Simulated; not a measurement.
Given this structure:

```cif
data_structure
_symmetry_space_group_name_H-M 'P 1'
_symmetry_Int_Tables_number 1
_cell_length_a 5.0598
_cell_length_b 5.0598
_cell_length_c 13.2590
_cell_angle_alpha 90.000
_cell_angle_beta 90.000
_cell_angle_gamma 120.000
_cell_volume 293.97
loop_
_atom_site_label
_atom_site_type_symbol
_atom_site_fract_x
_atom_site_fract_y
_atom_site_fract_z
_atom_site_occupancy
Li1 Li 0.33333 0.66667 0.30944 1
Li2 Li 0.33333 0.66667 0.02389 1
Nb1 Nb 0.66667 0.33333 0.19250 1
Nb2 Nb 0.00000 0.00000 0.14084 1
O1 O 0.68076 0.64407 0.08518 1
O2 O 0.96331 0.31924 0.08518 1
O3 O 0.35593 0.03669 0.08518 1
O4 O 0.98591 0.68927 0.24816 1
O5 O 0.70336 0.01409 0.24816 1
O6 O 0.31073 0.29664 0.24816 1
Li3 Li 0.00000 0.00000 0.64277 1
Li4 Li 0.00000 0.00000 0.35723 1
Nb3 Nb 0.33333 0.66667 0.52583 1
Nb4 Nb 0.66667 0.33333 0.47417 1
O7 O 0.34742 0.97740 0.41851 1
O8 O 0.62998 0.65258 0.41851 1
O9 O 0.02260 0.37002 0.41851 1
O10 O 0.65258 0.02260 0.58149 1
O11 O 0.37002 0.34742 0.58149 1
O12 O 0.97740 0.62998 0.58149 1
Li5 Li 0.66667 0.33333 0.97611 1
Li6 Li 0.66667 0.33333 0.69056 1
Nb5 Nb 0.00000 0.00000 0.85916 1
Nb6 Nb 0.33333 0.66667 0.80750 1
O13 O 0.01409 0.31073 0.75184 1
O14 O 0.29664 0.98591 0.75184 1
O15 O 0.68927 0.70336 0.75184 1
O16 O 0.31924 0.35593 0.91482 1
O17 O 0.03669 0.68076 0.91482 1
O18 O 0.64407 0.96331 0.91482 1
```

### What would you see if this were drawn?

The stoichiometry is LiNbO$_{3}$. The structure has R-3 (No. 148) symmetry and a rhombohedral (trigonal R) lattice. One cell contains 6 Li, 6 Nb, 18 O, 30 atoms in all.

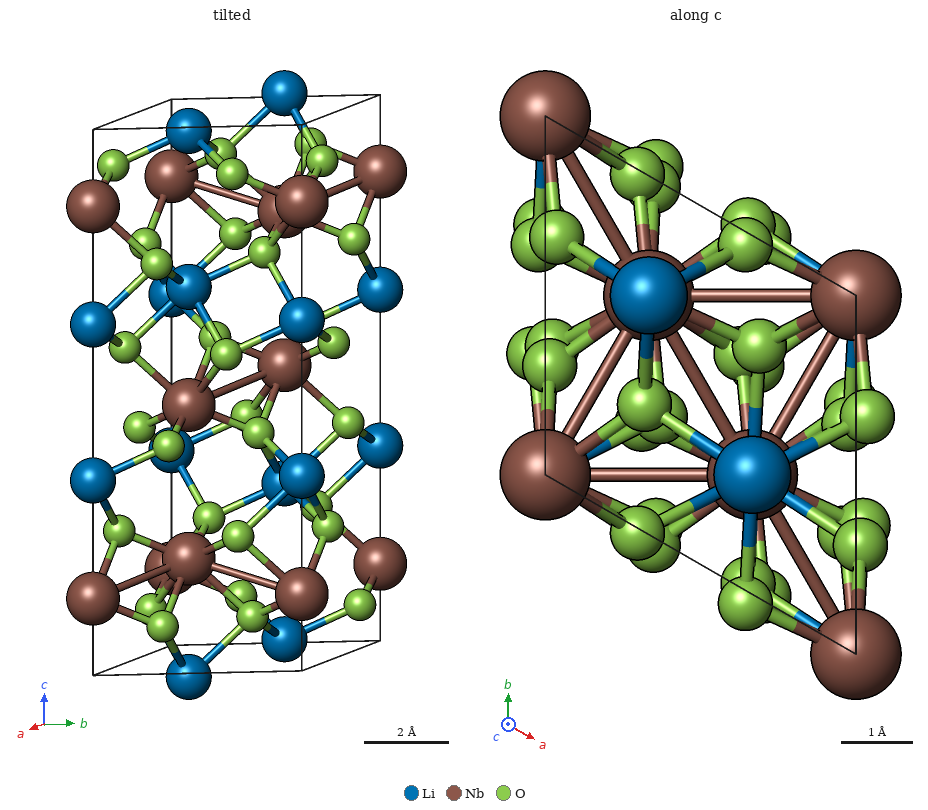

Crystal structure, ball-and-stick style, seen slightly off an axis and along the c axis. The parallelepiped is the conventional unit cell. Colours: lithium blue, niobium brown, oxygen green.

Source of the structure: a structure based on an entry of the Crystallography Open Database. It was relaxed at fixed volume with DFT r2SCAN, scalar-relativistic, plane waves, PAW.

At this level of theory the cell isn't at rest (compressed, at 15 GPa), so its distances can differ from those at equilibrium, the more so the softer the solid.

Timing: the r2SCAN fixed-volume relaxation behind this (10 atoms in its input) took 65 s (wall time) on 2 threads of Intel Xeon Platinum 8488C (Sapphire Rapids), with a peak memory of 0.81 GiB. The command was `dft run input.yaml --threads 2 --pin off --max-ram 5120MiB --backend cpu --events-out ev --progress --plain --runs-dir out`. The host was shared, and the program was a development build.
